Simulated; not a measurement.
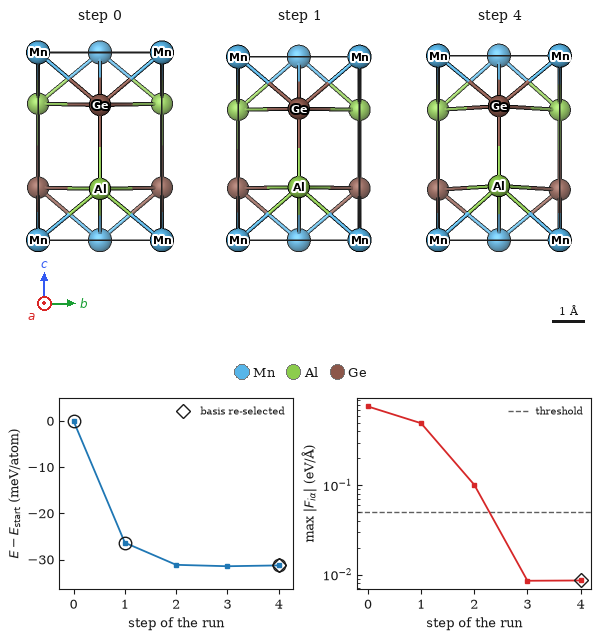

Frames of a relaxation of a crystal of MnAlGe (set up in P4/nmm) (coarse preliminary run), marked on the history of the run. The picture is a ball-and-stick view of the cell of the calculation, seen along the a axis.

These are results of DFT PBEsol, scalar-relativistic, plane waves, PAW, not measurements. (plane-wave cutoff 420 eV; k-point mesh 6 × 6 × 4; occupations gaussian; smearing width 0.1 eV; collinear spin; cell and atoms relaxed; force threshold 0.05 eV/Å; at most 80 steps)

What happens along the run?

The largest moves relative to the cell, 0.12 Å, are those of Al atoms. By element the largest moves are Al 0.12 Å, Ge 0.04 Å. Mn stays in place. The volume changes by −5.1 %, with a = b 3.914 → 3.846 Å (−1.7 %), c 5.933 → 5.830 Å (−1.7 %). Some distances before and after: Al–Ge 2.652 → 2.523 Å, Ge–Mn 2.567 → 2.498 Å, Mn–Mn 2.768 → 2.719 Å, Al–Ge 2.768 → 2.722 Å. The space group stays P4/nmm (No. 129). Over 3 accepted moves (4 points after the start) the energy falls by 31.3 meV per atom. The largest force component goes from 0.76 to 0.0086 eV/Å. Pressure: −5.60 GPa at the start and 0.07 GPa at the end. At 1 point the geometry stayed and the basis and grid were re-selected for the new cell (energy shift of 0.2 meV per atom at most each time). From step 0 to 1: Al atoms move most (0.09 Å), volume −6.0 %, energy −26.3 meV per atom. From step 1 to 4: Ge atoms move most (0.05 Å), volume +1.0 %, energy −4.9 meV per atom.

```csv
step,"E − E(0), meV/atom","largest force component, eV/Å","pressure, GPa","volume, Å³/atom",note
0,0.00,0.7606,-5.60,15.148,
1,-26.34,0.4940,1.34,14.236,
2,-31.13,0.1011,0.18,14.362,
3,-31.43,0.0085,0.08,14.372,
4,-31.25,0.0086,0.07,14.372,"same geometry, new basis"
```

A run of the PBEsol cell relaxation behind this (6 atoms in its input) took 2.8 min (wall time) on one thread of Arm Neoverse N1, with a peak memory of 0.49 GiB. Command: `dft run input.yaml --threads 1 --pin off --max-ram 2560MiB --backend cpu --events-out ev --progress --plain --runs-dir out`. The host was shared with other jobs. The program was a development build.
